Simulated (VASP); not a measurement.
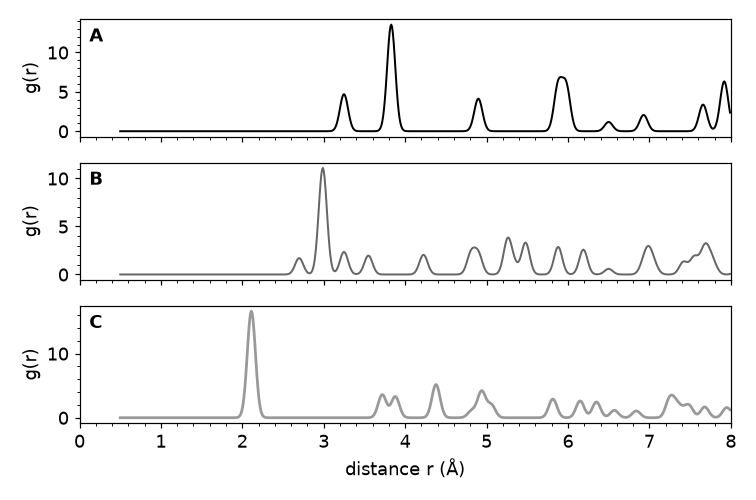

Partial pair correlation functions g(r) computed from the static structure of HfO₂, each distance broadened by a Gaussian of σ = 0.05 Å. Structure used: coordinates from a relaxation with VASP Kohn-Sham DFT of a periodic cell, BLYP, VASP PAW PBE potentials, recommended (VASP 6.6.1).

```yaml
crystal:
  lattice:
    - [4.90339, 0.00000, 0.00000]
    - [0.00000, 4.90339, 0.00000]
    - [0.00000, 0.00000, 3.25012]
  atoms:
    - { symbol: Hf, position: [0.00000, 0.00000, 0.50000] }
    - { symbol: Hf, position: [0.50000, 0.50000, 0.00000] }
    - { symbol: O, position: [0.30536, 0.69464, 0.50000] }
    - { symbol: O, position: [0.19464, 0.19464, 0.00000] }
    - { symbol: O, position: [0.80536, 0.80536, 0.00000] }
    - { symbol: O, position: [0.69464, 0.30536, 0.50000] }
```

Assign each lettered curve to its atom pair.

panel A is Hf–Hf (first distance 3.25 Å); panel B is O–O (first distance 2.70 Å); panel C is Hf–O (first distance 2.11–2.12 Å).

Tabulate the first and second shells, merging distances less than 0.12 Å apart and averaging over sites.

```json
{"pair": "Hf–Hf", "first shell (Å)": "3.25", "neighbours in it": "2 Hf per Hf", "second shell (Å)": "3.83", "neighbours in the second": "8"}
{"pair": "O–O", "first shell (Å)": "2.70", "neighbours in it": "1 O per O", "second shell (Å)": "2.99", "neighbours in the second": "8"}
{"pair": "Hf–O", "first shell (Å)": "2.11–2.12", "neighbours in it": "6 O per Hf", "second shell (Å)": "3.72", "neighbours in the second": "4"}
```

Run time: the BLYP cell relaxation behind this (6 atoms in its input) took 4.8 min of wall time on one MPI rank of AMD EPYC 9R45 (Zen 5). Launch command: `mpirun -np 1 vasp_std > vasp.out`. The host was shared, so the time is rough.
